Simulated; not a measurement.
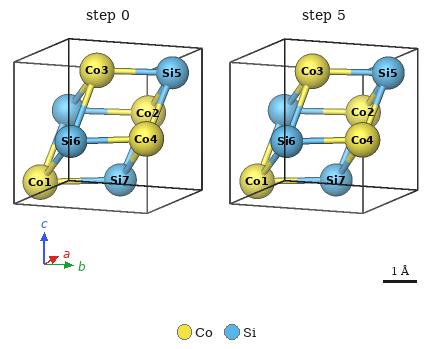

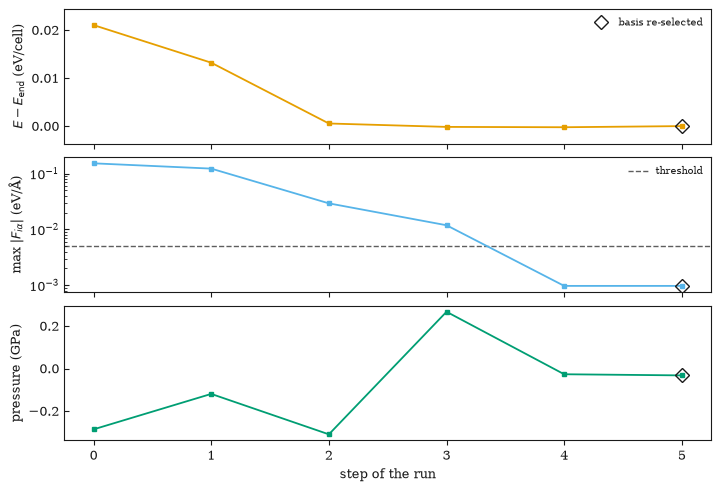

First and last geometry of a relaxation of crystalline CoSi (set up in P2_13), with the history of the run. The picture is a ball-and-stick view of the cell of the calculation, seen from a free direction.

Level of theory: DFT PBE, scalar-relativistic, plane waves, PAW. Set-up: plane-wave cutoff 420 eV; k-point mesh 8 × 8 × 8; occupations gaussian; smearing width 0.1 eV; no spin polarisation; cell and atoms relaxed; force threshold 0.005 eV/Å; at most 80 steps.

### What do the curves and the structures tell?

It converged. The largest moves relative to the cell, 0.039 Å, are those of Co atoms. Largest moves by element: Co 0.039 Å, Si 0.001 Å. Cell: a = b = c 4.438 → 4.431 Å (−0.2 %). Volume −0.5 %. Near-neighbour distances that change, for instance: Co–Si 2.466 → 2.432 Å, Co–Si 2.283 → 2.317 Å, Co–Si 2.326 → 2.335 Å. The space group stays P2_13 (No. 198). After 4 accepted moves (5 points after the start) the energy has fallen by 21.0 meV per cell of the calculation. The largest force component goes from 0.15 to 0.00097 eV/Å. The pressure goes from −0.29 to −0.03 GPa. At 1 point the geometry stayed and the basis and grid were re-selected for the new cell (energy shift of 0.2 meV per cell of the calculation at most each time).

```tsv
step	E − E(0), meV/atom	largest force component, eV/Å	pressure, GPa	volume, Å³/atom	note
0	0.00	0.1522	-0.29	10.926	
1	-0.98	0.1224	-0.12	10.909	
2	-2.56	0.0292	-0.31	10.882	
3	-2.65	0.0119	0.27	10.860	
4	-2.66	0.0010	-0.03	10.874	
5	-2.63	0.0010	-0.03	10.874	same geometry, new basis
```

Limits of the set-up: an element that often carries a moment was run without spin polarisation.

A run of the PBE cell relaxation behind this (8 atoms in its input) needed 45 s of wall time on 2 threads of Intel Xeon Platinum 8375C (Ice Lake), with a peak memory of 0.52 GiB. Launch command: `dft run input.yaml --threads 2 --pin off --max-ram 5120MiB --backend cpu --events-out ev --progress --plain --runs-dir out`. The host was shared with other jobs. The program was a development build.
